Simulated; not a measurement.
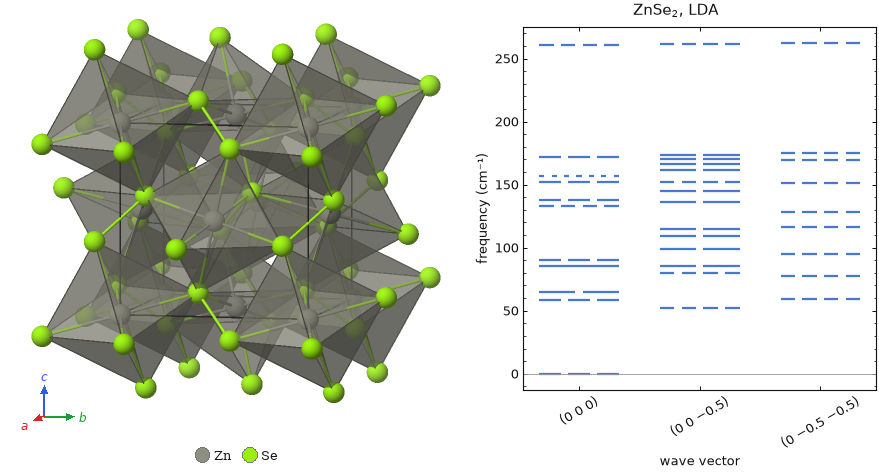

The figure shows the phonon frequencies at several wave vectors (in fractions of the reciprocal vectors of the given cell) for ZnSe₂, space group Pa-3 (No. 205). Imaginary frequencies are drawn as negative. The cell is drawn beside the plot.

The given structure:
```
CELL_PARAMETERS angstrom
6.17263 0.00000 0.00000
0.00000 6.17263 0.00000
0.00000 0.00000 6.17263
ATOMIC_POSITIONS crystal
Zn 0.50000 0.50000 0.00000
Zn 0.50000 0.00000 0.50000
Zn 0.00000 0.50000 0.50000
Zn 0.00000 0.00000 0.00000
Se 0.11063 0.88937 0.38937
Se 0.88937 0.38937 0.11063
Se 0.38937 0.11063 0.88937
Se 0.61063 0.61063 0.61063
Se 0.88937 0.11063 0.61063
Se 0.11063 0.61063 0.88937
Se 0.61063 0.88937 0.11063
Se 0.38937 0.38937 0.38937
```

Method: harmonic phonon frequencies at the irreducible points of a q mesh with atoms at rest in the given cell, q in fractions of the reciprocal cell vectors, no long-range term at q = 0, imaginary frequencies are negative, the first points where there are many; plane waves with PAW datasets. Level: LDA, no spin polarisation.

wave cutoff 420 eV; k mesh 6×6×6; occupations fixed; pressure 0 GPa; phonon method linear response; q mesh 2×2×2.

What do the frequencies say about stability?

No frequency is imaginary, so the structure is stable to these displacements at the wave vectors computed.

What is the highest frequency?

The highest mode among the wave vectors computed lies at 263.9 cm⁻¹, at (0 0 0) (at the zone centre itself the field of polar modes is left out).

Caveats: a crossing between the sampled k points may be missed; response not fully shown to be converged on the k mesh; phonon interpolation lacks quadrupole term.

The LDA phonon run behind this needed 65 min (wall time) on 4 threads of Intel Xeon at 2.5 GHz (Skylake/Cascade Lake), with a peak memory of 9 GiB. Command: `dft run input.yaml --threads 4 --pin off --max-ram 12288MiB --backend cpu --events-out ev --progress --plain --runs-dir out`. The host was shared, so the time is rough. The program was a development build.
